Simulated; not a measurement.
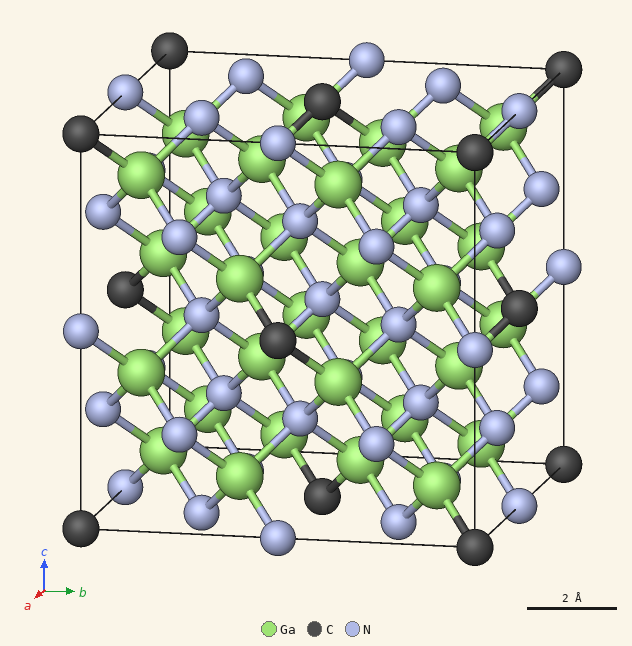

Drawn in the ball-and-stick manner and seen slightly off an axis. Lines trace the edges of the conventional unit cell.

The composition is Ga₈CN₇.

> How many neighbours does N have, and of what kind?

Each N has four Ga in a tetrahedral arrangement at about 2.0 Å.

> Does the bonding give isolated units, chains, sheets or a framework?

The bonds build a three-dimensional framework.

The structure was taken from a structure listed in the Materials Project, repeated into a supercell with a point defect put in. The atoms were relaxed in a fixed cell with DFT PBE, scalar-relativistic, plane waves, PAW.

The PBE relaxation behind this (16 atoms in its input) needed 17 s of wall time on 4 threads of Intel Xeon 6975P-C (Granite Rapids), with a peak memory of 0.83 GiB. The host was shared, so the time is rough. The program was a development build.
